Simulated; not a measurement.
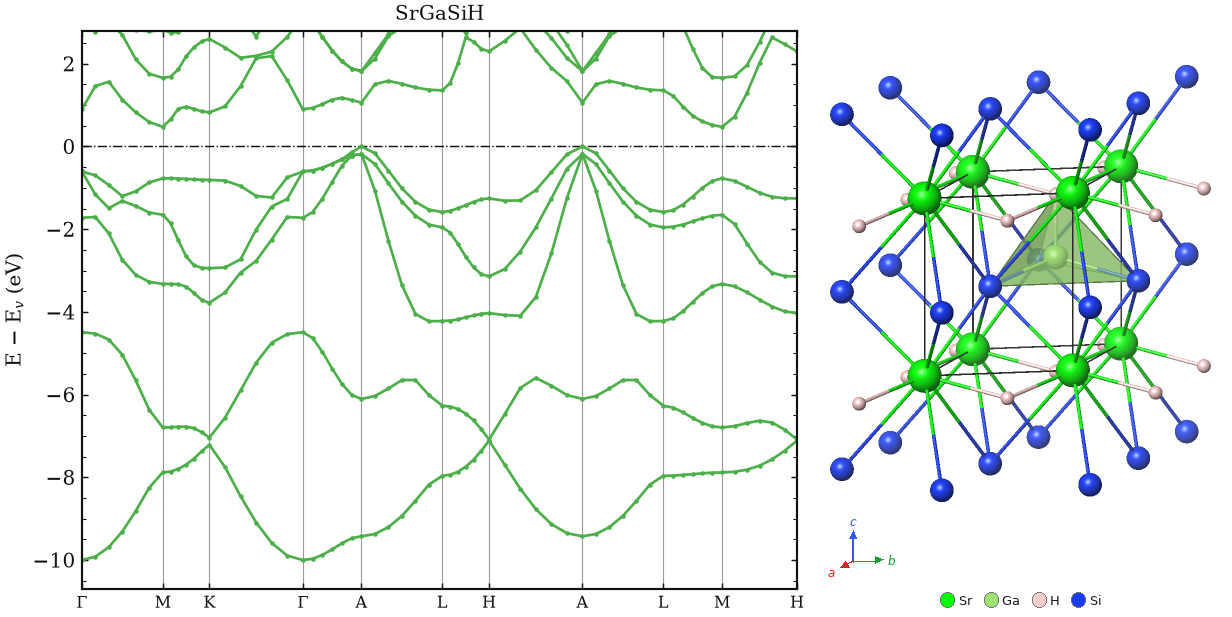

The picture comes from a calculation with the program.

Band structure, beside the structure. Energies are counted from the top of the valence band. The path runs straight from each named point to the next. The path has few k points, so lines between them are rough.

Input of the run:

```
crystal:
  lattice:
    - [2.101188, 3.639364, 0.0]
    - [-2.101188, 3.639364, 0.0]
    - [0.0, 0.0, 5.019553]
  atoms:
    - { symbol: Sr, position: [0.0, 0.0, 0.0] }
    - { symbol: Ga, position: [0.6667, 0.6666, 0.5494] }
    - { symbol: H, position: [0.6667, 0.6666, 0.9031] }
    - { symbol: Si, position: [0.3333, 0.3334, 0.4444] }
  symmetry: { tolerance: 0.0003 }
kpoints:
  mp_grid: { grid: [9, 9, 7], shift: [0, 0, 0] }
  band_path:
    path:
      - [0.0, 0.0, 0.0]
      - [0.49999999, 0.5, 0.0]
      - [0.33333333, 0.66666668, 0.0]
      - [0.0, 0.0, 0.0]
      - [0.0, 0.0, 0.5]
      - [0.49999999, 0.5, 0.5]
      - [0.33333333, 0.66666668, 0.5]
      - [0.0, 0.0, 0.5]
      - [0.49999999, 0.5, 0.5]
      - [0.49999999, 0.5, 0.0]
      - [0.33333333, 0.66666668, 0.5]
    npoints: 6
magnetization:
  spin_polarized: false
scf:
  occupations: { method: fermi_dirac }
  lower_state_search: "off"
  max_iter: 200
hamiltonian:
  pseudopotentials: { kind: paw }
  xc: pbe
basis:
  ecutwfc: 420
  fft_grid_basis: typed
output:
  forces: true
  stress: true
  eigenvalues: true
  bader: true
  populations: true
  elf: true
  write_potential: true
  volumetric_format: npy
  dos:
    e_range: [-12, 8]
    de: 0.05
    projected: { site_lists: { Ga: [Ga], H: [H], Si: [Si], Sr: [Sr] } }
checkpoint:
  read: saved_state
```

Is there a gap? Give its size, its kind and where the band edges lie.

The material is gapped. The gap along this path is 0.47 eV and indirect, from the valence-band top at A to the conduction-band bottom at M; the smallest direct gap is 1.06 eV, at A.

What are the direct gaps at L, Γ and H?

The direct gaps are 2.94 eV at L, 1.50 eV at Γ and 3.55 eV at H.

How many bands meet at the valence-band top?

The top valence level at A is a single band, not degenerate (spin aside). The next level lies only 0.18 eV lower.

Timing: the run behind this (4 atoms in its input) took 52 s on one thread (processor not recorded). The program was a development build.
